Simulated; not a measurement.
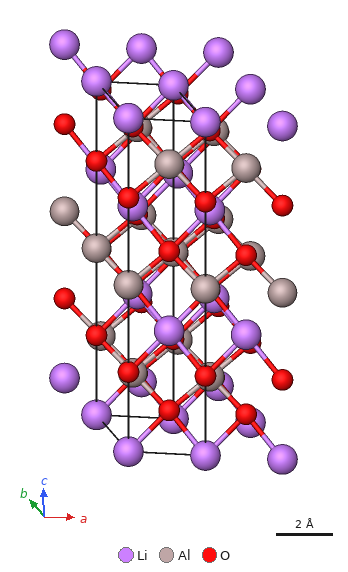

Starting structure of a crystal of LiAlO$_{2}$ (set up in R-3m) (coarse preliminary run). Style: ball-and-stick. Shown: the conventional cell (3 times the calculation's cell), repeated 2 × 2 × 1 with one cell outlined, from a free direction. Lengths and directions refer to the drawn axes.

The calculation used DFT PBE, scalar-relativistic, plane waves, PAW.

The input:
```yaml
crystal:
  lattice:
    - [1.39661586, 0.80633658, 4.70566988]
    - [-1.39661586, 0.80633658, 4.70566988]
    - [0.0, -1.61267316, 4.70566988]
  atoms:
    - { symbol: Li, position: [0.0, 0.0, 0.0] }
    - { symbol: Al, position: [0.5, 0.5, 0.5] }
    - { symbol: O, position: [0.23860672, 0.23860672, 0.23860672] }
    - { symbol: O, position: [0.76139331, 0.76139331, 0.76139331] }
basis:
  ecutwfc: 420
kpoints:
  mp_grid: { grid: [9, 9, 9] }
hamiltonian:
  xc: pbe
scf:
  occupations: { method: gaussian, width: 0.1 }
  lower_state_search: "off"
output:
  forces: true
  stress: true
  eigenvalues: true
relax:
  adjacent_minimum: "off"
  f_tol: 0.04
  max_steps: 70
  cell: { stress_tol: 0.4 }
```

Run as
```bash
dft run input.yaml --threads 1 --pin off --max-ram 2048MiB --backend cpu --events-out ev --progress --plain --runs-dir out
```

Where does the relaxation end?

Answer. The atoms keep their places relative to the cell (all moves are under 0.005 Å). The drawn cell changes as follows: a = b 2.793 → 2.825 Å (+1.1 %), c 14.117 → 14.354 Å (+1.7 %); the volume changes by +4.0 %. Among the contacts that change: Li1–O3 2.095 → 2.125 Å, Al2–O3 1.906 → 1.929 Å. The space group stays R-3m (No. 166). The energy falls by 6.7 meV per atom in 3 accepted moves (5 points after the start). Largest force component: 0.31 eV/Å at the start, 0.0033 eV/Å at the end. The pressure goes from 7.19 to 0.05 GPa. At 2 points the geometry stayed and the basis and grid were re-selected for the new cell (energy shift of 1.7 meV per atom at most each time).

After the run, drawn alike:

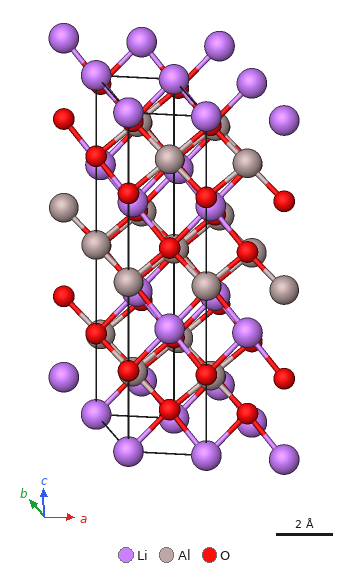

Time and hardware: the PBE cell relaxation behind this (4 atoms in its input) took 11 s (wall time) on one thread of AMD EPYC 7R13 (Zen 3), with a peak memory of 0.39 GiB. The host was shared, and the program was a development build.
